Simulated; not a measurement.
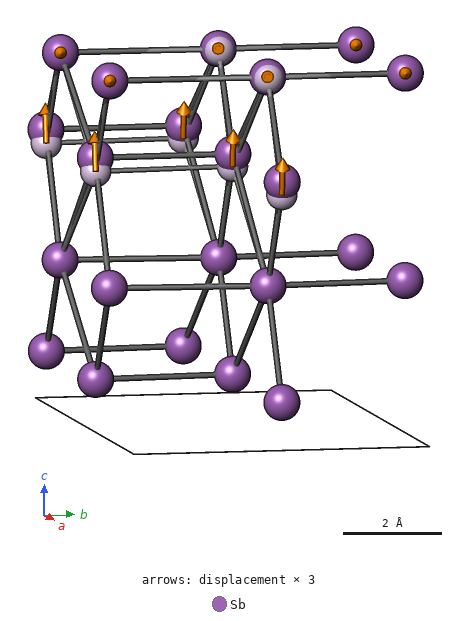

A constrained relaxation of a slab of composition Sb (cut from the R-3m phase). The starting structure is drawn faded, the final one solid; orange arrows show the displacements, 3 times their true length.

Style: ball-and-stick. Shown: the cell of the calculation, outlined in the plane, without the vacuum (origin shifted), slightly off an axis.

Case: clean slab, lower planes held. The slab is the (1 1 0) face of Sb. 8 atoms are held fixed.

Theory: DFT PBE+D3(BJ), scalar-relativistic, plane waves, PAW.

The input:
```yaml
crystal:
  lattice:
    - [8.8935614042, 0.0, 0.0]
    - [0.2437186911, 6.1971408611, 0.0]
    - [0.0, 0.0, 22.4848063842]
  atoms:
    - { symbol: Sb, position: [0.0138041431, 0.2638041431, 0.3557958144] }
    - { symbol: Sb, position: [0.5138041431, 0.2638041431, 0.3557958144] }
    - { symbol: Sb, position: [0.9861958569, 0.7361958569, 0.3557958144] }
    - { symbol: Sb, position: [0.4861958569, 0.7361958569, 0.3557958144] }
    - { symbol: Sb, position: [0.7638041431, 0.7638041431, 0.4519319381] }
    - { symbol: Sb, position: [0.2638041431, 0.7638041431, 0.4519319381] }
    - { symbol: Sb, position: [0.7361958569, 0.2361958569, 0.4519319381] }
    - { symbol: Sb, position: [0.2361958569, 0.2361958569, 0.4519319381] }
    - { symbol: Sb, position: [0.5138041431, 0.2638041431, 0.5480680619] }
    - { symbol: Sb, position: [0.0138041431, 0.2638041431, 0.5480680619] }
    - { symbol: Sb, position: [0.4861958569, 0.7361958569, 0.5480680619] }
    - { symbol: Sb, position: [0.9861958569, 0.7361958569, 0.5480680619] }
    - { symbol: Sb, position: [0.2638041431, 0.7638041431, 0.6442041856] }
    - { symbol: Sb, position: [0.7638041431, 0.7638041431, 0.6442041856] }
    - { symbol: Sb, position: [0.2361958569, 0.2361958569, 0.6442041856] }
    - { symbol: Sb, position: [0.7361958569, 0.2361958569, 0.6442041856] }
basis:
  ecutwfc: 420
kpoints:
  mp_grid: { grid: [2, 3, 1] }
hamiltonian:
  xc: pbe
  dispersion: d3bj
scf:
  occupations: { method: gaussian, width: 0.1 }
output:
  forces: true
  eigenvalues: true
  write_density: true
  write_potential: true
  elf: true
  volumetric_format: npy
relax:
  adjacent_minimum: "off"
  f_tol: 0.03
  max_steps: 70
  constraints: [{ sites: [0, 1, 2, 3, 4, 5, 6, 7] }]
efield:
  axis: 3
  dipole_correction: true
  ramp_width: 0.04
```

Run as
```bash
dft run input.yaml --threads 4 --pin off --max-ram 10240MiB --backend cpu --events-out ev --progress --plain --runs-dir out
```

Describe the change and its energy.

After 3 geometry steps the energy has fallen by 0.788 eV per cell of the calculation. Largest force component left free by the constraints: 1.2 eV/Å at the start, 0.02 eV/Å at the end. The largest moves, 0.29 Å, are those of Sb9, Sb10, Sb11 and Sb12. Sb9 goes at 18° to the normal (+c side). The cell doesn't change. Some distances before and after: Sb10–Sb16 3.291 → 2.971 Å, Sb5–Sb12 2.930 → 3.194 Å, Sb5–Sb11 3.291 → 3.414 Å, Sb10–Sb15 2.930 → 2.883 Å. Bond angles that change, for instance: Sb15–Sb13–Sb15 170.9° → 178.7°, Sb15–Sb10–Sb16 91.1° → 98.8°, Sb12–Sb10–Sb12 170.9° → 177.5°.

Cost: a run of the PBE+D3(BJ) relaxation behind this (16 atoms in its input) took 87 s of wall time on 4 threads of Arm Neoverse V2, with a peak memory of 2.6 GiB. The host was shared, and the program was a development build.
